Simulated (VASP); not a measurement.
## NiSi₂: geometry relaxation (part 2 of 2)

Continued. System: NiSi₂ (3 atoms in the cell). Method: Kohn-Sham DFT of a periodic cell, LDA, VASP PAW LDA potentials, recommended, spin-polarised (VASP 6.6.1); cutoff 600 eV, 8×8×8 k-mesh, fermi-dirac of 0.05 eV, collinear spins. The structure derives from an entry of the Crystallography Open Database.

Geometry of the input (Å; fractional positions):
```
0.0000  2.7030  2.7030
2.7030  0.0000  2.7030
2.7030  2.7030  0.0000
Ni 0.0000  0.0000  0.0000
Si 0.7500  0.7500  0.7500
Si 0.2500  0.2500  0.2500
```

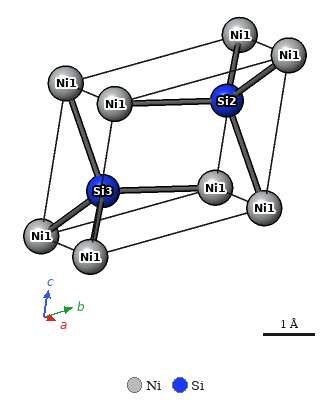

Fig. 1: The geometry at step 1 of the log (ball-and-stick view of the cell of the calculation, seen slightly off an axis; atoms are numbered from 1 in the order of the input).

## Parts of OUTCAR, continued
```
------------------------ aborting loop because EDIFF is reached ----------------------------------------

  FORCE on cell =-STRESS in cart. coord.  units (eV):
  Direction    XX          YY          ZZ          XY          YZ          ZX
  --------------------------------------------------------------------------------------
  -------------------------------------------------------------------------------------
  Total       -1.1744334     -1.1744334     -1.1744334      0.0000000      0.0000000     -0.0000000
  in kB      -47.6399010    -47.6399010    -47.6399010      0.0000000      0.0000000     -0.0000000
  external PRESSURE =     -47.6399010 kB  Pullay stress =       0.0000000 kB

 VOLUME and BASIS-vectors are now :
 -----------------------------------------------------------------------------
  energy-cutoff  :      600.00
  volume of cell :       39.50
      direct lattice vectors                 reciprocal lattice vectors
     0.000000000  2.703000000  2.703000000    -0.184979652  0.184979652  0.184979652
     2.703000000  0.000000000  2.703000000     0.184979652 -0.184979652  0.184979652
     2.703000000  2.703000000  0.000000000     0.184979652  0.184979652 -0.184979652

 POSITION                                       TOTAL-FORCE (eV/Angst)
 -----------------------------------------------------------------------------------
      0.00000      0.00000      0.00000        -0.000000     -0.000000     -0.000000
      4.05450      4.05450      4.05450        -0.000000     -0.000000     -0.000000
      1.35150      1.35150      1.35150         0.000000      0.000000      0.000000
 -----------------------------------------------------------------------------------
    total drift:                                0.000000     -0.000000      0.000000

  FREE ENERGIE OF THE ION-ELECTRON SYSTEM (eV)
  ---------------------------------------------------
  free  energy   TOTEN  =       -19.8815806508 eV

  energy  without entropy=      -19.8700762345  energy(sigma->0) =      -19.87582844

--------------------------------------- Ionic step        2  -------------------------------------------

 number of electron      18.0000001 magnetization      -0.0000632

 number of electron      18.0000001 magnetization       0.0000026

------------------------ aborting loop because EDIFF is reached ----------------------------------------

  FORCE on cell =-STRESS in cart. coord.  units (eV):
  Direction    XX          YY          ZZ          XY          YZ          ZX
  --------------------------------------------------------------------------------------
  -------------------------------------------------------------------------------------
  Total        1.0087944      1.0087944      1.0087944      0.0000000      0.0000000     -0.0000000
  in kB       43.3297907     43.3297907     43.3297907      0.0000000      0.0000000     -0.0000000
  external PRESSURE =      43.3297907 kB  Pullay stress =       0.0000000 kB

 VOLUME and BASIS-vectors are now :
 -----------------------------------------------------------------------------
  energy-cutoff  :      600.00
  volume of cell :       37.30
      direct lattice vectors                 reciprocal lattice vectors
     0.000000000  2.651951336  2.651951336    -0.188540413  0.188540413  0.188540413
     2.651951336  0.000000000  2.651951336     0.188540413 -0.188540413  0.188540413
     2.651951336  2.651951336 -0.000000000     0.188540413  0.188540413 -0.188540413

 POSITION                                       TOTAL-FORCE (eV/Angst)
 -----------------------------------------------------------------------------------
      5.30390      2.65195      2.65195        -0.000000      0.000000     -0.000000
      3.97793      3.97793      3.97793        -0.000000      0.000000      0.000000
      1.32598      1.32598      1.32598         0.000000     -0.000000     -0.000000
 -----------------------------------------------------------------------------------
    total drift:                                0.000000      0.000000      0.000000

  FREE ENERGIE OF THE ION-ELECTRON SYSTEM (eV)
  ---------------------------------------------------
  free  energy   TOTEN  =       -19.8882922266 eV

  energy  without entropy=      -19.8805860073  energy(sigma->0) =      -19.88443912

--------------------------------------- Ionic step        3  -------------------------------------------

 number of electron      18.0000007 magnetization       0.0000067

 number of electron      18.0000007 magnetization      -0.0000001

 Free energy of the ion-electron system (eV)
  ---------------------------------------------------
  ext. energy  EPLUGINS =         0.00000000
  ---------------------------------------------------
  free energy    TOTEN  =       -19.90046054 eV

  energy without entropy =      -19.89070819  energy(sigma->0) =      -19.89558436

 E-fermi :  10.7359     XC(G=0): -11.9037     alpha+bet :-17.2958

 val. band max:       10.7098606185   @ k =   0.0000   0.0000   0.0000
 cond. band min:      10.8012262217   @ k =   0.3750   0.2500   0.0000
 fundamental gap:      0.0913656032
 Fermi energy:        10.7359162546

 spin component 1

 k-point     1 :       0.0000    0.0000    0.0000
  band No.  band energies     occupation
      1      -3.2759      1.00000
      2       5.3786      1.00000
      3       5.3786      1.00000
      4       5.3786      1.00000
      5       7.1026      1.00000
      6       7.1026      1.00000
      7      10.7099      0.62741
      8      12.5741      0.00000
      9      12.5741      0.00000
     10      12.5741      0.00000
     11      13.0705      0.00000
     12      13.0705      0.00000
     13      13.0705      0.00000
     14      15.5947      0.00000

 k-point     2 :       0.1250    0.0000    0.0000
  band No.  band energies     occupation
      1      -3.0393      1.00000
      2       4.9454      1.00000
      3       5.4521      1.00000
      4       5.4521      1.00000
      5       7.0623      1.00000
      6       7.0623      1.00000
      7       9.9528      1.00000
      8      11.5239      0.00000
      9      11.6800      0.00000
     10      11.6800      0.00000
     11      13.8636      0.00000
     12      13.8636      0.00000
     13      14.9560      0.00000
     14      15.0548      0.00000

 k-point     3 :       0.2500    0.0000    0.0000
  band No.  band energies     occupation
      1      -2.3391      1.00000
      2       3.7615      1.00000
      3       5.6245      1.00000
      4       5.6245      1.00000
      5       7.0229      1.00000
      6       7.0229      1.00000
      7       8.2179      1.00000
      8      10.6647      0.80607
      9      10.6647      0.80607
     10      12.0256      0.00000
     11      13.3330      0.00000
     12      13.3330      0.00000
     13      14.3388      0.00000
     14      16.3107      0.00000

 k-point     4 :       0.3750    0.0000    0.0000
  band No.  band energies     occupation
      1      -1.2117      1.00000
      2       2.1018      1.00000
      3       5.7636      1.00000
      4       5.7636      1.00000
      5       7.1407      1.00000
      6       7.1407      1.00000
      7       7.2030      1.00000
      8       9.7606      1.00000
      9       9.7606      1.00000
     10      12.4798      0.00000
     11      12.8178      0.00000
     12      12.8178      0.00000
     13      13.7552      0.00000
     14      18.3746      0.00000

 k-point     5 :       0.5000    0.0000    0.0000
  band No.  band energies     occupation
      1       0.0236      1.00000
      2       0.6358      1.00000
      3       5.8014      1.00000
      4       5.8014      1.00000
      5       6.8958      1.00000
      6       7.2853      1.00000
      7       7.2853      1.00000
      8       9.3358      1.00000
      9       9.3358      1.00000
     10      12.6145      0.00000
     11      12.6595      0.00000
     12      12.6595      0.00000
     13      13.5687      0.00000
     14      20.1146      0.00000

 [... the levels of 18 k-points are left out ...]

 k-point    24 :      -0.3750    0.2500    0.1250
  band No.  band energies     occupation
      1       0.6253      1.00000
      2       1.0681      1.00000
      3       5.0080      1.00000
      4       5.4643      1.00000
      5       6.3262      1.00000
      6       7.0772      1.00000
      7       7.1922      1.00000
      8       7.9987      1.00000
      9       8.6162      1.00000
     10      12.0739      0.00000
     11      12.9849      0.00000
     12      16.2522      0.00000
     13      16.5099      0.00000
     14      17.6296      0.00000

 [... further k-points ...]

 spin component 2

 k-point     1 :       0.0000    0.0000    0.0000
  band No.  band energies     occupation
      1      -3.2759      1.00000
      2       5.3786      1.00000
      3       5.3786      1.00000
      4       5.3786      1.00000
      5       7.1026      1.00000
      6       7.1026      1.00000
      7      10.7099      0.62741
      8      12.5741      0.00000
      9      12.5741      0.00000
     10      12.5741      0.00000
     11      13.0705      0.00000
     12      13.0705      0.00000
     13      13.0705      0.00000
     14      15.5947      0.00000

 k-point     2 :       0.1250    0.0000    0.0000
  band No.  band energies     occupation
      1      -3.0393      1.00000
      2       4.9454      1.00000
      3       5.4521      1.00000
      4       5.4521      1.00000
      5       7.0623      1.00000
      6       7.0623      1.00000
      7       9.9528      1.00000
      8      11.5239      0.00000
      9      11.6800      0.00000
     10      11.6800      0.00000
     11      13.8636      0.00000
     12      13.8636      0.00000
     13      14.9557      0.00000
     14      15.0548      0.00000

 k-point     3 :       0.2500    0.0000    0.0000
  band No.  band energies     occupation
      1      -2.3391      1.00000
      2       3.7615      1.00000
      3       5.6245      1.00000
      4       5.6245      1.00000
      5       7.0229      1.00000
      6       7.0229      1.00000
      7       8.2179      1.00000
      8      10.6647      0.80607
      9      10.6647      0.80607
     10      12.0256      0.00000
     11      13.3330      0.00000
     12      13.3330      0.00000
     13      14.3388      0.00000
     14      16.3107      0.00000

 k-point     4 :       0.3750    0.0000    0.0000
  band No.  band energies     occupation
      1      -1.2117      1.00000
      2       2.1018      1.00000
      3       5.7636      1.00000
      4       5.7636      1.00000
      5       7.1407      1.00000
      6       7.1407      1.00000
      7       7.2030      1.00000
      8       9.7606      1.00000
      9       9.7606      1.00000
     10      12.4798      0.00000
     11      12.8178      0.00000
     12      12.8178      0.00000
     13      13.7552      0.00000
     14      18.3745      0.00000

 k-point     5 :       0.5000    0.0000    0.0000
  band No.  band energies     occupation
      1       0.0236      1.00000
      2       0.6358      1.00000
      3       5.8014      1.00000
      4       5.8014      1.00000
      5       6.8958      1.00000
      6       7.2853      1.00000
      7       7.2853      1.00000
      8       9.3358      1.00000
      9       9.3358      1.00000
     10      12.6145      0.00000
     11      12.6595      0.00000
     12      12.6595      0.00000
     13      13.5687      0.00000
     14      20.1146      0.00000

 [... the levels of 18 k-points are left out ...]

 k-point    24 :      -0.3750    0.2500    0.1250
  band No.  band energies     occupation
      1       0.6253      1.00000
      2       1.0681      1.00000
      3       5.0080      1.00000
      4       5.4643      1.00000
      5       6.3262      1.00000
      6       7.0772      1.00000
      7       7.1922      1.00000
      8       7.9987      1.00000
      9       8.6162      1.00000
     10      12.0739      0.00000
     11      12.9849      0.00000
     12      16.2522      0.00000
     13      16.5099      0.00000
     14      17.6268      0.00000

 [... further k-points ...]

------------------------ aborting loop because EDIFF is reached ----------------------------------------

  FORCE on cell =-STRESS in cart. coord.  units (eV):
  Direction    XX          YY          ZZ          XY          YZ          ZX
  --------------------------------------------------------------------------------------
  -------------------------------------------------------------------------------------
  Total        0.0019601      0.0019601      0.0019601     -0.0000000     -0.0000000      0.0000000
  in kB        0.0820974      0.0820974      0.0820974     -0.0000000     -0.0000000      0.0000000
  external PRESSURE =       0.0820974 kB  Pullay stress =       0.0000000 kB

 VOLUME and BASIS-vectors are now :
 -----------------------------------------------------------------------------
  energy-cutoff  :      600.00
  volume of cell :       38.25
      direct lattice vectors                 reciprocal lattice vectors
     0.000000000  2.674308448  2.674308448    -0.186964223  0.186964223  0.186964223
     2.674308448  0.000000000  2.674308448     0.186964223 -0.186964223  0.186964223
     2.674308448  2.674308448 -0.000000000     0.186964223  0.186964223 -0.186964223

 POSITION                                       TOTAL-FORCE (eV/Angst)
 -----------------------------------------------------------------------------------
      0.00000      0.00000      0.00000        -0.000000     -0.000000      0.000000
      4.01146      4.01146      4.01146        -0.000000     -0.000000      0.000000
      1.33715      1.33715      1.33715         0.000000      0.000000     -0.000000
 -----------------------------------------------------------------------------------
    total drift:                                0.000000     -0.000000      0.000000

  FREE ENERGIE OF THE ION-ELECTRON SYSTEM (eV)
  ---------------------------------------------------
  free  energy   TOTEN  =       -19.9004605410 eV

  energy  without entropy=      -19.8907081864  energy(sigma->0) =      -19.89558436

 reached required accuracy - stopping structural energy minimisation

 total charge

# of ion       s       p       d       tot
------------------------------------------
    1        0.581   0.853   8.484   9.918
    2        0.742   0.873   0.000   1.615
    3        0.742   0.873   0.000   1.615
--------------------------------------------------
tot          2.064   2.600   8.484  13.148

 magnetization (x)

# of ion       s       p       d       tot
------------------------------------------
    1        0.000   0.000  -0.000   0.000
    2       -0.000   0.000   0.000   0.000
    3       -0.000   0.000   0.000   0.000
--------------------------------------------------
tot          0.000   0.000  -0.000   0.000
```

## CONTCAR
```
Si2Ni
   1.00000000000000
     0.0000000000000000    2.6743084476766530    2.6743084476766530
     2.6743084476766530    0.0000000000000000    2.6743084476766530
     2.6743084476766530    2.6743084476766530   -0.0000000000000000
  Ni              Si
     1     2
Direct
     0.0000000000000000    0.0000000000000000    0.0000000000000000
     0.7500000000000000    0.7500000000000000    0.7500000000000000
     0.2500000000000000    0.2500000000000000    0.2500000000000000

  0.00000000E+00  0.00000000E+00  0.00000000E+00
  0.00000000E+00  0.00000000E+00  0.00000000E+00
  0.00000000E+00  0.00000000E+00  0.00000000E+00
```

## Trajectory as extended XYZ (Å, eV, eV/Å), 3 frames, from step=0 to step=2
```
3
Lattice="0.0000 2.7030 2.7030 2.7030 0.0000 2.7030 2.7030 2.7030 0.0000" Properties=species:S:1:pos:R:3:forces:R:3 step=0 energy=-19.88158
Ni    0.0000    0.0000    0.0000    0.0000   0.0000   0.0000
Si    4.0545    4.0545    4.0545    0.0000   0.0000   0.0000
Si    1.3515    1.3515    1.3515    0.0000   0.0000   0.0000
3
Lattice="0.0000 2.6520 2.6520 2.6520 0.0000 2.6520 2.6520 2.6520 -0.0000" Properties=species:S:1:pos:R:3:forces:R:3 step=1 energy=-19.88829
Ni    5.3039    2.6520    2.6520    0.0000   0.0000   0.0000
Si    3.9779    3.9779    3.9779    0.0000   0.0000   0.0000
Si    1.3260    1.3260    1.3260    0.0000   0.0000   0.0000
3
Lattice="0.0000 2.6743 2.6743 2.6743 0.0000 2.6743 2.6743 2.6743 -0.0000" Properties=species:S:1:pos:R:3:forces:R:3 step=2 energy=-19.90046
Ni    0.0000    0.0000    0.0000    0.0000   0.0000   0.0000
Si    4.0115    4.0115    4.0115    0.0000   0.0000   0.0000
Si    1.3372    1.3372    1.3372    0.0000   0.0000   0.0000
```

## Summary

- outcome: converged
- space group (tolerance 0.01 Å): Fm-3m (225)
- electrons treated: 18
- free energy: −19.9005 eV
- Fermi energy: 10.736 eV
- gap on the k-point mesh: none (metallic)
- net moment of the cell: 0.00 μB
- pressure: 0.01 GPa
- final volume: 38.25 Å³
- largest force (length of the vector) at the end: under 0.001 eV/Å
- final cell: a = 3.782 Å, b = 3.782 Å, c = 3.782 Å, α = 60.00°, β = 60.00°, γ = 60.00°
- hardware: 1 thread of Intel Xeon (Sapphire Rapids), 64 GiB of memory available, shared host
